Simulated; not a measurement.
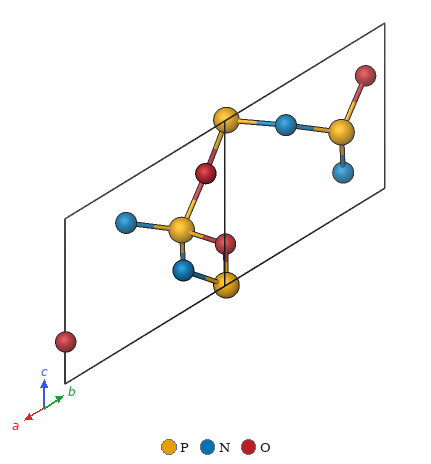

Crystal structure, ball-and-stick style, seen along [110]. One conventional unit cell is outlined, and atoms on its boundary appear in each equivalent place.

Size of the cell: a = 6.587 Å, b = 6.597 Å, c = 4.634 Å, α = 90.00°, β = 130.87°, γ = 90.00°.

The composition is PNO.

Which of the Bravais lattices applies?

Base-centred monoclinic.

What is N bonded to?

Two P in a bent arrangement at about 1.6 Å.

In how many dimensions do the bonds extend?

The bonds build a three-dimensional framework.

Origin of the cell: a structure listed in the Materials Project. Earlier steps of the study may have refined or changed the cell and positions. It was run through an electronic-structure code as a DFT input.

Run time: the PBEsol single point behind this (24 atoms in its input) took 3.9 s (wall time) on 4 threads of Arm Neoverse V1, with a peak memory of 0.74 GiB. The host was shared, and the program was a development build.
